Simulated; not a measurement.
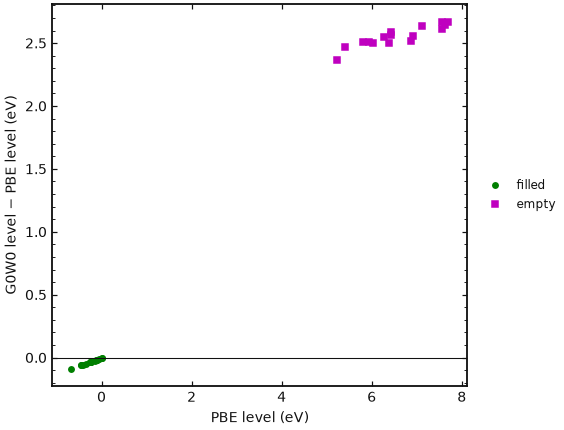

Change of each level from PBE to G0W0 against its PBE energy, both sets counted from their own valence top.

System: CsCl-type CsCl, space group Pm-3m (No. 221), 2 atoms in the cell, relaxed with r2SCAN; cubic a = 4.137 Å. Starting point: PBE, built-in PAW set, no spin polarisation, no spin-orbit coupling, 4×4×4 k mesh, 420 eV cutoff, fixed occupations. Many-body step: G0W0 with empty bands 266, screening cutoff 140 eV and frequency treatment contour deformation.

**What does G0W0 do to the gap?**

Over the k points that were corrected, the smallest gap goes from 5.23 eV in PBE (direct at Γ) to 7.59 eV in G0W0 (direct at Γ), a change of +2.36 eV (+45 %).

**Is the correction a rigid shift of the empty levels?**

Counted from the valence top, the lowest empty level moves by +2.36 eV at Γ, +2.50 eV at M and +2.59 eV at X; over the 8 points that were corrected the shifts run from +2.36 to +2.63 eV: a spread of 0.27 eV on a mean of 2.54 eV, so one scissor shift describes this level only roughly.

**What are the quasiparticle weights at the band edges?**

The quasiparticle weight (renormalisation factor) lies between 0.79 and 0.86 for the top filled and first empty levels.

```csv
k point,PBE direct gap (eV),G0W0 direct gap (eV)
Γ,5.23,7.59
M,6.00,8.52
X,6.64,9.26
```

Spin-orbit coupling is left out, which matters for Cs. Bands, cutoffs and mesh are finite, so these values aren't at the basis limit.

The run behind this (2 atoms in its input) took 17 s of wall time on 4 threads of Arm Neoverse V2, with a peak memory of 0.75 GiB. The command was `dft run input.yaml --threads 4 --pin off --max-ram 5529MiB --backend cpu --events-out ev --progress --plain --runs-dir out`. The host was shared with other jobs. The program was a development build.
